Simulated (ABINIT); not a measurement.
MoTe$_{2}$: single-point calculation

The run: single-point calculation of MoTe$_{2}$ (P-6m2, 3 atoms in the cell). Method and program: Kohn-Sham DFT of a periodic cell, LDA, PseudoDojo NC SR LDA v0.4.1 standard, no spin polarisation (ABINIT 10.8.3).

The structure derives from a Materials Project entry.

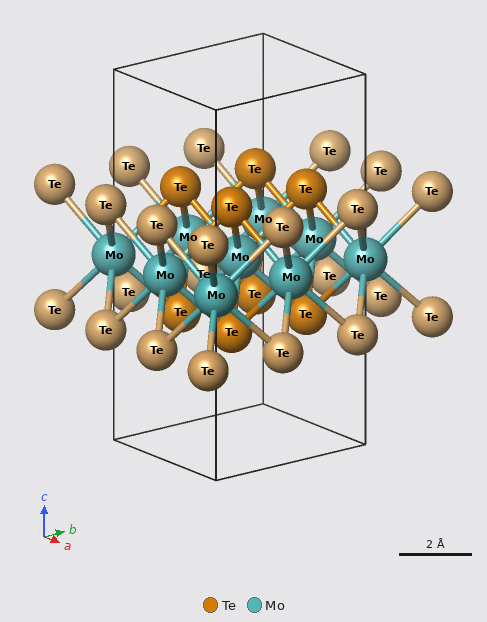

**Figure 1.** The input geometry (ball-and-stick view of the 2 × 2 repeat of the cell, with the vacuum cut short, seen slightly off an axis; neighbours outside the cell are drawn fainter). An atom can appear more than once, as a periodic image. Near neighbours in the periodic cell (some may lie outside the picture): Te has 3 Mo at 2.73 Å; Mo has 6 Te at 2.73 Å.

## Input
```
# Pseudopotentials
pp_dirpath "./"
pseudos "Te.upf, Mo.upf"

# Structure
acell 6.7278649584 6.7278649583 33.1156698719
rprim
     1.0000000000     0.0000000000     0.0000000000
    -0.5000000000     0.8660254038     0.0000000000
     0.0000000000     0.0000000000     1.0000000000
ntypat 2
znucl 52 42
natom 3
typat 1 1 2
xred
     0.3333333333     0.6666666667     0.1021445500
     0.3333333333     0.6666666667     0.8978554500
     0.0000000000     0.0000000000     0.0000000000

# Plane-wave basis
ecut 35.0

# k points
kptopt 1
ngkpt 7 7 2
nshiftk 1
shiftk 0.0 0.0 0.0

# Exchange and correlation
ixc 7

# Bands and occupations
nband 28
occopt 3
tsmear 0.00183747

# SCF cycle
nstep 100
tolvrs 1.0e-10

# Output
iomode 3
prtwf 0
prtden 0
prteig 0
prtebands 0
enunit 1
```

Launched with:
```bash
abinit run.abi > log 2>&1
```

## The program's output
```
.Version 10.8.3 of ABINIT
 Symmetries : space group P-6 m 2 (#187); Bravais hP (primitive hexag.)
================================================================================
 Values of the parameters that define the memory need of the present run
     intxc =       0    ionmov =       0      iscf =       7    lmnmax =       6
     lnmax =       6     mgfft =     180  mpssoang =       3    mqgrid =    8820
     natom =       3  nloc_mem =       1    nspden =       1   nspinor =       1
    nsppol =       1      nsym =      12    n1xccc =    2501    ntypat =       2
    occopt =       3   xclevel =       1
       mpw =       12908          nfft =      233280          nkpt =          16
================================================================================
================================================================================

--------------------------------------------------------------------------------
------------- Echo of variables that govern the present computation ------------
--------------------------------------------------------------------------------
 -outvars: echo values of preprocessed input variables --------
            acell      6.7278649584E+00  6.7278649583E+00  3.3115669872E+01 Bohr
              amu      1.27600000E+02  9.59400000E+01
             ecut      3.50000000E+01 Hartree
           enunit           1
              ixc           7
         kptrlatt        7    0    0      0    7    0      0    0    2
          kptrlen      4.70950547E+01
            natom           3
            nband          28
            ngfft          36      36     180
             nkpt          16
            nstep         100
             nsym          12
           ntypat           2
           occopt           3
           prtden           0
        prtebands           0
           prteig           0
            prtwf           0
            rprim      1.0000000000E+00  0.0000000000E+00  0.0000000000E+00
                      -5.0000000000E-01  8.6602540380E-01  0.0000000000E+00
                       0.0000000000E+00  0.0000000000E+00  1.0000000000E+00
          spgroup         187
           tolvrs      1.00000000E-10
           tsmear      1.83747000E-03 Hartree
            typat      1  1  2
           xangst      1.7638862598E-11  2.0555013722E+00  1.7899869990E+00
                       1.7638862598E-11  2.0555013722E+00  1.5734070809E+01
                       0.0000000000E+00  0.0000000000E+00  0.0000000000E+00
            xcart      3.3332619482E-11  3.8843346448E+00  3.3825851970E+00
                       3.3332619482E-11  3.8843346448E+00  2.9733084675E+01
                       0.0000000000E+00  0.0000000000E+00  0.0000000000E+00
             xred      3.3333333333E-01  6.6666666667E-01  1.0214455000E-01
                       3.3333333333E-01  6.6666666667E-01  8.9785545000E-01
                       0.0000000000E+00  0.0000000000E+00  0.0000000000E+00
            znucl       52.00000   42.00000

================================================================================

 chkinp: Checking input parameters for consistency.

================================================================================
== DATASET  1 ==================================================================

--- !DatasetInfo
iteration_state: {dtset: 1, }
dimensions: {natom: 3, nkpt: 16, mband: 28, nsppol: 1, nspinor: 1, nspden: 1, mpw: 12908, }
cutoff_energies: {ecut:  35.0, pawecutdg:  -1.0, }
electrons: {nelect:   4.60000000E+01, charge:   0.00000000E+00, occopt:   3.00000000E+00, tsmear:   1.83747000E-03, }
meta: {optdriver: 0, ionmov: 0, optcell: 0, iscf: 7, paral_kgb: 0, }
...

 Exchange-correlation functional for the present dataset will be:
  LDA: Perdew-Wang 92 LSD fit to Ceperley-Alder data - ixc=7
  J.P.Perdew and Y.Wang, PRB 45, 13244 (1992)

 Real(R)+Recip(G) space primitive vectors, cartesian coordinates (Bohr,Bohr^-1):
 R(1)=  6.7278650  0.0000000  0.0000000  G(1)=  0.1486356  0.0858148  0.0000000
 R(2)= -3.3639325  5.8265020  0.0000000  G(2)=  0.0000000  0.1716296  0.0000000
 R(3)=  0.0000000  0.0000000 33.1156699  G(3)=  0.0000000  0.0000000  0.0301972
 Unit cell volume ucvol=  1.2981316E+03 bohr^3
 Angles (23,13,12)=  9.00000000E+01  9.00000000E+01  1.20000000E+02 degrees

 getcut: wavevector=  0.0000  0.0000  0.0000  ngfft=  36  36 180
         ecut(hartree)=     35.000   => boxcut(ratio)=   2.00921

--- Pseudopotential description ------------------------------------------------
- pspini: atom type   1  psp file is ./Te.upf
12 -1012 2 -1 1278                            pspcod,pspxc,lmax,lloc,mmax
     nproj     2     2     2

- pspini: atom type   2  psp file is ./Mo.upf
12 -1012 2 -1 1602                            pspcod,pspxc,lmax,lloc,mmax
     nproj     2     2     2

   4.05643625E+03                                ecore*ucvol(ha*bohr**3)
--------------------------------------------------------------------------------

================================================================================

--- !BeginCycle
iteration_state: {dtset: 1, }
solver: {iscf: 7, nstep: 100, nline: 4, wfoptalg: 0, }
tolerances: {tolvrs: 1.00E-10, }
...

     iter   Etot(hartree)      deltaE(h)  residm     vres2
 ETOT  1  -278.25672035786    -2.783E+02 9.193E-01 6.133E+03
 ETOT  2  -276.55420838539     1.703E+00 4.857E-02 6.251E+04
 ETOT  3  -279.60485400017    -3.051E+00 5.234E-03 1.882E+03
 ETOT  4  -279.63934608995    -3.449E-02 4.882E-03 8.694E+02
 ETOT  5  -279.65105750051    -1.171E-02 2.381E-04 3.241E+02
 ETOT  6  -279.65341456175    -2.357E-03 8.097E-04 2.186E+02
 ETOT  7  -279.65520318438    -1.789E-03 2.916E-05 1.072E+02
 ETOT  8  -279.65578680081    -5.836E-04 8.327E-05 5.660E+01
 ETOT  9  -279.65593269526    -1.459E-04 3.777E-05 3.551E+01
 ETOT 10  -279.65606573492    -1.330E-04 9.883E-06 1.373E+01
 ETOT 11  -279.65607246184    -6.727E-06 7.816E-06 7.438E+00
 ETOT 12  -279.65607276731    -3.055E-07 4.137E-06 2.930E+00
 ETOT 13  -279.65607928527    -6.518E-06 4.113E-06 2.097E-01
 ETOT 14  -279.65607953670    -2.514E-07 2.223E-06 2.436E-03
 ETOT 15  -279.65607956140    -2.470E-08 2.516E-07 7.322E-04
 ETOT 16  -279.65607957043    -9.035E-09 4.510E-08 5.122E-06
 ETOT 17  -279.65607957036     6.986E-11 3.353E-09 1.362E-05
 ETOT 18  -279.65607957060    -2.354E-10 1.673E-09 6.299E-07
 ETOT 19  -279.65607957054     6.213E-11 3.148E-10 3.725E-07
 ETOT 20  -279.65607957056    -2.422E-11 2.044E-10 5.935E-08
 ETOT 21  -279.65607957061    -4.360E-11 4.413E-11 1.735E-08
 ETOT 22  -279.65607957057     3.257E-11 2.654E-11 1.062E-08
 ETOT 23  -279.65607957064    -7.105E-11 8.741E-12 3.587E-09
 ETOT 24  -279.65607957062     2.171E-11 3.502E-12 9.480E-10
 ETOT 25  -279.65607957050     1.199E-10 2.092E-12 1.216E-10
 ETOT 26  -279.65607957059    -8.271E-11 4.697E-13 2.332E-11

 At SCF step   26       vres2   =  2.33E-11 < tolvrs=  1.00E-10 =>converged.

 Cartesian components of stress tensor (hartree/bohr^3)
  sigma(1 1)=  6.96563018E-05  sigma(3 2)=  0.00000000E+00
  sigma(2 2)=  6.96563017E-05  sigma(3 1)=  0.00000000E+00
  sigma(3 3)=  4.22226575E-05  sigma(2 1)= -2.12551966E-14

--- !ResultsGS
iteration_state: {dtset: 1, }
comment   : Summary of ground state results
lattice_vectors:
- [  6.7278650,   0.0000000,   0.0000000, ]
- [ -3.3639325,   5.8265020,   0.0000000, ]
- [  0.0000000,   0.0000000,  33.1156699, ]
lattice_lengths: [   6.72786,    6.72786,   33.11567, ]
lattice_angles: [ 90.000,  90.000, 120.000, ] # degrees, (23, 13, 12)
lattice_volume:   1.2981316E+03
convergence: {deltae: -8.271E-11, res2:  2.332E-11, residm:  4.697E-13, diffor: null, }
etotal    :  -2.79656080E+02
entropy   :   0.00000000E+00
fermie    :   1.13550112E-02
cartesian_stress_tensor: # hartree/bohr^3
- [  6.96563018E-05,  -2.12551966E-14,   0.00000000E+00, ]
- [ -2.12551966E-14,   6.96563017E-05,   0.00000000E+00, ]
- [  0.00000000E+00,   0.00000000E+00,   4.22226575E-05, ]
pressure_GPa:  -1.7803E+00
xred      :
- [  3.3333E-01,   6.6667E-01,   1.0214E-01, Te]
- [  3.3333E-01,   6.6667E-01,   8.9786E-01, Te]
- [  0.0000E+00,   0.0000E+00,   0.0000E+00, Mo]
cartesian_forces: # hartree/bohr
- [  0.00000000E+00,  -1.84855012E-28,  -7.09351271E-03, ]
- [  1.60089136E-28,   9.24275058E-29,   7.09351271E-03, ]
- [ -1.60089136E-28,   9.24275058E-29,  -0.00000000E+00, ]
force_length_stats: {min:   1.84855012E-28, max:   7.09351271E-03, mean:   4.72900847E-03, }
...

 Integrated electronic density in atomic spheres:
 ------------------------------------------------
 Atom  Sphere_radius  Integrated_density
    1        2.00000         11.98523877
    2        2.00000         11.98523877
    3        2.00000         10.53165634
================================================================================

 ----iterations are completed or convergence reached----

 Mean square residual over all n,k,spin=   24.664E-16; max=  46.968E-14
 reduced coordinates (array xred) for    3 atoms
       0.333333333333      0.666666666667      0.102144550000
       0.333333333333      0.666666666667      0.897855450000
       0.000000000000      0.000000000000      0.000000000000
 rms dE/dt=  1.1074E-01; max dE/dt=  2.3491E-01; dE/dt below (all hartree)
    1       0.000000000000      0.000000000000      0.234906424992
    2       0.000000000000     -0.000000000000     -0.234906424992
    3       0.000000000000     -0.000000000000      0.000000000000

 cartesian coordinates (angstrom) at end:
    1      0.00000000001764     2.05550137216302     1.78998699898318
    2      0.00000000001764     2.05550137216302    15.73407080912484
    3      0.00000000000000     0.00000000000000     0.00000000000000

 cartesian forces (hartree/bohr) at end:
    1      0.00000000000000    -0.00000000000000    -0.00709351270563
    2      0.00000000000000     0.00000000000000     0.00709351270563
    3     -0.00000000000000     0.00000000000000    -0.00000000000000
 frms,max,avg= 3.3439140E-03 7.0935127E-03   0.000E+00  0.000E+00  0.000E+00 h/b

 cartesian forces (eV/Angstrom) at end:
    1      0.00000000000000    -0.00000000000000    -0.36476308924061
    2      0.00000000000000     0.00000000000000     0.36476308924061
    3     -0.00000000000000     0.00000000000000    -0.00000000000000
 frms,max,avg= 1.7195097E-01 3.6476309E-01   0.000E+00  0.000E+00  0.000E+00 e/A
 length scales=  6.727864958400  6.727864958300 33.115669871900 bohr
              =  3.560232811603  3.560232811550 17.524057808108 angstroms
 Fermi (or HOMO) energy (eV) =   0.30899   Average Vxc (eV)=  -5.08764
 Eigenvalues (   eV  ) for nkpt=  16  k points:
 kpt#   1, nband= 28, wtk=  0.01020, kpt=  0.0000  0.0000  0.0000 (reduced coord)
 -60.77336  -36.60394  -36.60394  -36.59104  -36.59104  -36.54357  -36.54357  -36.53262
 -36.53262  -36.52433  -36.51439  -34.96963  -34.83901  -34.83901  -12.83146  -11.85775
  -5.12544   -1.92281   -1.92281   -1.85272   -1.12811   -1.12811   -0.60171    2.80915
   2.80915    3.08833    3.08833    4.12007
 prteigrs : prtvol=0 or 1, do not print more k-points.

--- !EnergyTerms
iteration_state     : {dtset: 1, }
comment             : Components of total free energy in Hartree
kinetic             :  1.35933258110775E+02
hartree             :  4.93299109471551E+02
xc                  : -5.88030278204527E+01
Ewald energy        :  2.70594040468031E+02
psp_core            :  3.12482677326460E+00
local_psp           : -1.07458858793185E+03
non_local_psp       : -4.92156986241819E+01
internal            : -2.79656079552862E+02
'-kT*entropy'       : -1.77230109756661E-08
total_energy        : -2.79656079570585E+02
total_energy_eV     : -7.60982959723199E+03
band_energy         : -4.20252600797248E+01
...

 Cartesian components of stress tensor (hartree/bohr^3)
  sigma(1 1)=  6.96563018E-05  sigma(3 2)=  0.00000000E+00
  sigma(2 2)=  6.96563017E-05  sigma(3 1)=  0.00000000E+00
  sigma(3 3)=  4.22226575E-05  sigma(2 1)= -2.12551966E-14

-Cartesian components of stress tensor (GPa)         [Pressure= -1.7803E+00 GPa]
- sigma(1 1)=  2.04935915E+00  sigma(3 2)=  0.00000000E+00
- sigma(2 2)=  2.04935915E+00  sigma(3 1)=  0.00000000E+00
- sigma(3 3)=  1.24223347E+00  sigma(2 1)= -6.25349473E-10

== END DATASET(S) ==============================================================
================================================================================

 -outvars: echo values of variables after computation  --------
            acell      6.7278649584E+00  6.7278649583E+00  3.3115669872E+01 Bohr
           etotal     -2.7965607957E+02
            fcart      0.0000000000E+00 -1.8485501169E-28 -7.0935127056E-03
                       1.6008913614E-28  9.2427505844E-29  7.0935127056E-03
                      -1.6008913614E-28  9.2427505846E-29 -0.0000000000E+00
            rprim      1.0000000000E+00  0.0000000000E+00  0.0000000000E+00
                      -5.0000000000E-01  8.6602540380E-01  0.0000000000E+00
                       0.0000000000E+00  0.0000000000E+00  1.0000000000E+00
           strten      6.9656301754E-05  6.9656301739E-05  4.2222657510E-05
                       0.0000000000E+00  0.0000000000E+00 -2.1255196572E-14
           xangst      1.7638862598E-11  2.0555013722E+00  1.7899869990E+00
                       1.7638862598E-11  2.0555013722E+00  1.5734070809E+01
                       0.0000000000E+00  0.0000000000E+00  0.0000000000E+00
             xred      3.3333333333E-01  6.6666666667E-01  1.0214455000E-01
                       3.3333333333E-01  6.6666666667E-01  8.9785545000E-01
                       0.0000000000E+00  0.0000000000E+00  0.0000000000E+00
 Calculation completed.
```

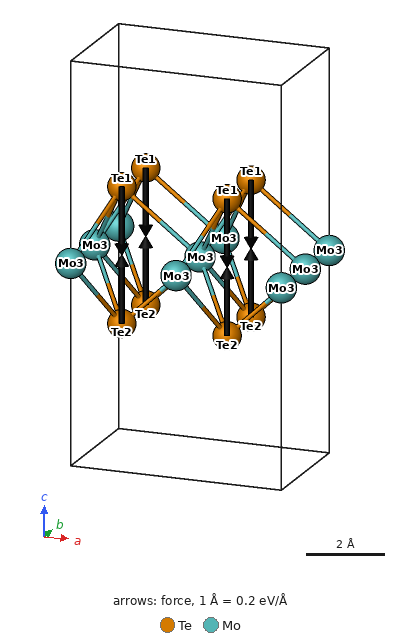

**Figure 2.** Forces on the atoms as black arrows (ball-and-stick view of the 2 × 2 repeat of the cell, with the vacuum cut short, seen slightly off an axis; atoms are numbered from 1 in the order of the input). The largest act on Te1, Te2 (0.36 eV/Å). The geometry is not a stationary point of this energy.

## Key numbers

```tsv
quantity	value
outcome	converged
space group (tolerance 0.01 Å)	P-6m2 (187)
electrons treated	46
free energy	−7609.8296 eV
Fermi energy	0.309 eV
gap on the k-point mesh	1.37 eV
pressure	−1.78 GPa
largest force (length of the vector)	0.365 eV/Å
hardware	1 thread of Arm Neoverse V2, 24 GiB of memory available, shared host
wall time	6.8 min
peak memory	0.19 GiB
```
